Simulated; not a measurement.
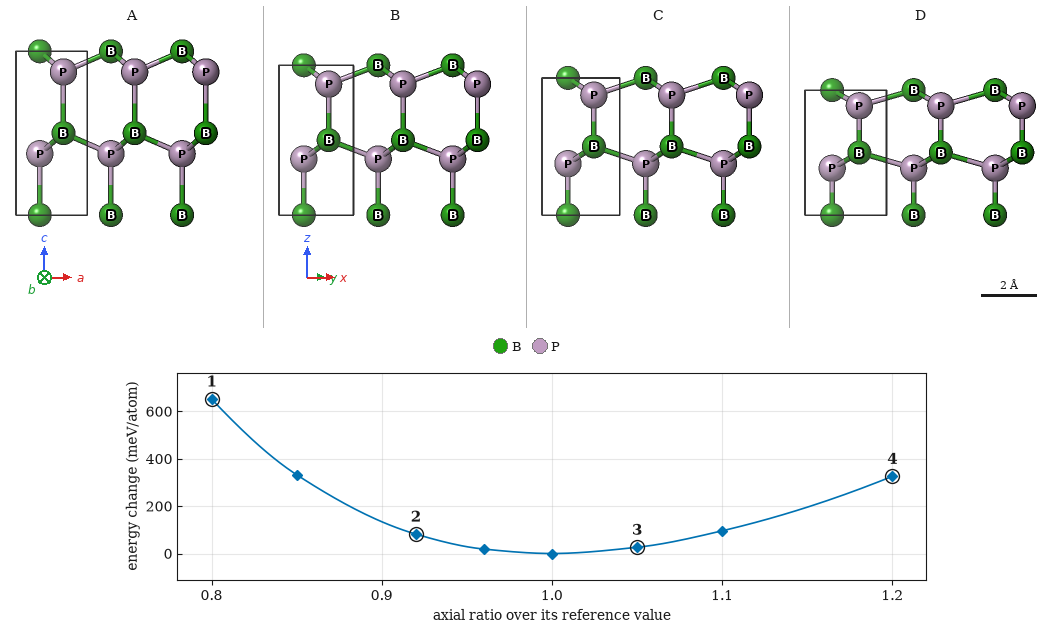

A scan of solid BP (P6_3mc): the ratio of the cell's length along z to its lengths across, counted as 1 for the reference, is changed at fixed volume (a c/a path), with the atoms kept at their fractional coordinates. x, y and z are the Cartesian axes of the input. The frames are shuffled; the numbered points of the plot belong to them. The picture is a ball-and-stick view of the cell of the calculation, repeated 3 × 2 × 1 with one cell outlined, seen along the b axis.

Computed with an electronic-structure code, DFT PBE, scalar-relativistic, plane waves, PAW. (plane-wave cutoff 420 eV; k-point mesh 12 × 12 × 6; occupations gaussian; smearing width 0.05 eV; no spin polarisation). Energies (free energies at the smearing named) are counted from the cell as listed in its source, which wasn't relaxed.

> Which frame belongs to which numbered point?

Point 1 is frame D (the relative ratio 0.80, 652 meV/atom); 2 is frame C (the relative ratio 0.92, 82 meV/atom); 3 is frame B (the relative ratio 1.05, 26 meV/atom); 4 is frame A (the relative ratio 1.20, 326 meV/atom). Of the computed points the lowest is at the relative ratio 1.00, 0 meV/atom. At the ends of the scan the energy is 652 meV/atom (0.80) and 326 meV/atom (1.20). The unrelaxed reference is under a pressure of 1.7 GPa. The distortion keeps the space group P6_3mc. At the relative ratio 0.80 the cell of the drawing goes a 3.188 → 3.435 Å, b 3.188 → 3.435 Å, c 5.290 → 4.559 Å. The band gap on the mesh, 1.03 eV in the reference, closes at 0.80, 0.85, 1.20.

Run times: 8 of the runs behind this (PBE single point; inputs of 4 atoms) needed 7.4 to 8.5 s of wall time each (median 8 s), on one thread (processor not recorded). The program was a development build.
